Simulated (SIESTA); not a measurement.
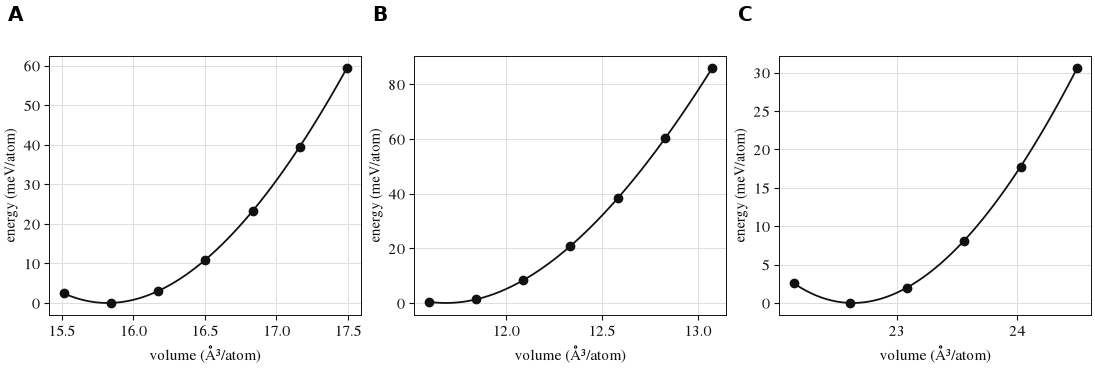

Each panel shows the energy against volume for one of these solids: CrSBr, Pmmn (No. 59); MnAu, Pm-3m (No. 221); VO₂, C2/m (No. 12).

Computed with SIESTA 5.4.2: DFT in numerical atomic orbitals with pseudopotentials, collinear spins; energies at scaled volumes of the given cell, shape and fractions fixed, counted from the fit's minimum, third-order Birch-Murnaghan fit. Level: PBEsol, collinear spin.

Match the panels to the solids.

Answer. A is MnAu (energy from 0.00 meV/atom to 59.43 meV/atom, V0 15.82 Å³/atom, B0 127 GPa); B is VO₂ (energy from 0.45 meV/atom to 85.99 meV/atom, V0 11.69 Å³/atom, B0 204 GPa); C is CrSBr (energy from 0.01 meV/atom to 30.61 meV/atom, V0 22.63 Å³/atom, B0 74.5 GPa).

For CrSBr, limits of the calculation: mulliken charges of long orbitals; the atomic fractions, and in a volume scan the shape, are frozen while scaling, which makes layered, chain and framework solids too stiff.

For MnAu, limits of the calculation: mulliken charges of long orbitals; short basis over semicore shells; spin-orbit coupling left out, heavy elements.

For VO₂, limits of the calculation: mulliken charges of long orbitals; the atomic fractions, and in a volume scan the shape, are frozen while scaling, which makes layered, chain and framework solids too stiff.

Run times: 3 timed runs behind this (PBEsol equation of state; inputs of 2 to 6 atoms) took 8.2 to 32 min of wall time each, on one thread of various AMD EPYC, Arm Neoverse and Intel Xeon processors. The hosts were shared with other jobs, which can slow a run.
